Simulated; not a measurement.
System: BN, space group P6_3/mmc (No. 194).

Structure:
```
CELL_PARAMETERS angstrom
2.50644 0.00000 0.00000
-1.25322 2.17064 0.00000
0.00000 0.00000 6.61685
ATOMIC_POSITIONS crystal
B 0.33333 0.66667 0.25000
B 0.66667 0.33333 0.75000
N 0.33333 0.66667 0.75000
N 0.66667 0.33333 0.25000
```

Calculation: one atom of a crystal moved over a plane, all else fixed, by plane-wave density functional theory with PAW datasets, free energies less that of the undisturbed cell. Level: PBE with D3(BJ), no spin polarisation.

wave cutoff 420 eV; k mesh 12×12×4; occupations Gaussian; smearing width 0.05 eV; k shift (0, 0, 0) (mesh steps); start relaxed; moved atom 3; direction 1 (0, 1, 0) (Cartesian unit vector); direction 2 (0, 0, 1) (Cartesian unit vector).

Describe the result: the map of the energy change over displacement d2 and displacement d1. The grid: displacement d2 −0.6, −0.3, 0, 0.3, 0.6 Å; displacement d1 −0.6, −0.3, 0, 0.3, 0.6 Å.

At the origin the energy is lower than all eight neighbouring grid points, so a minimum lies at or close to the given structure. The energy change is least, 0.0 eV/cell, at displacement d2 of 0 Å and displacement d1 of 0 Å, and largest, 19.8 eV/cell, at displacement d2 of 0 Å and displacement d1 of 0.6 Å. Near the origin the softest direction lies along displacement d2; the curvature across the valley is 3.2 times that along it.

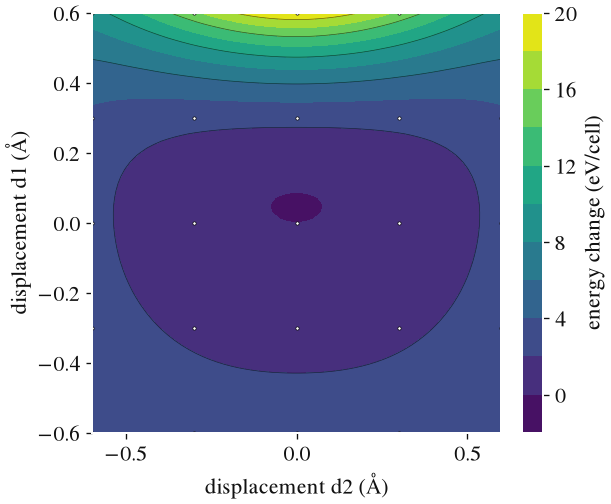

Note: atoms far too close at some points of the scan; gap closes along the scan on a mesh chosen for the insulator; no spin polarisation, a magnetic state may lie lower.

Time and hardware: 15 of the runs behind this (PBE+D3(BJ) single point; inputs of 4 atoms) took 4.1 to 14 s of wall time each (median 8.9 s), on 2 threads of Intel Xeon at 2.5 GHz (Skylake/Cascade Lake). Launch command: `dft run input.yaml --threads 2 --pin off --max-ram 5120MiB --backend cpu --events-out ev --progress --plain --runs-dir out`. The hosts were shared, so the times are rough. The program was a development build.
